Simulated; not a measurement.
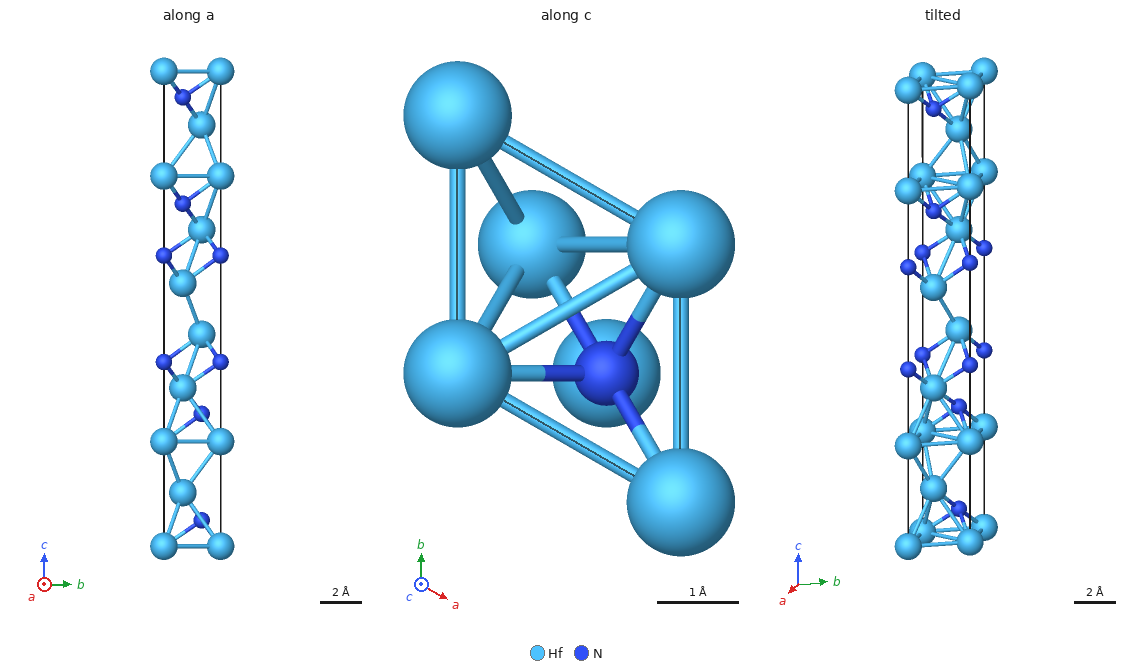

Figure: ball-and-stick view along the a axis, along the c axis and slightly off an axis. The parallelepiped is the conventional unit cell.

Bonding distances used: Hf–Hf up to 3.22 Å, Hf–N up to 2.90 Å (cut-off distances).

Q: Find the formula by counting the atoms in the cell.

A: Hf3N2. The cell holds 9 Hf, 6 N, counting shared atoms by their share.

Q: What lattice type does the structure have?

A: Rhombohedral (trigonal R) lattice; the crystal system is trigonal.

Q: Space group?

A: R-3m (No. 166), with Hf on 6c, Hf on 3a and N on 6c.

The cell started as a structure listed in the Materials Project. The picture shows the end point of a geometry optimisation with DFT r2SCAN, scalar-relativistic, plane waves, PAW.

The r2SCAN cell relaxation behind this (5 atoms in its input) took 11 min on one thread of virtual AMD Turin (Zen 5), with a peak memory of 0.75 GiB. The host was shared, and the program was a development build.
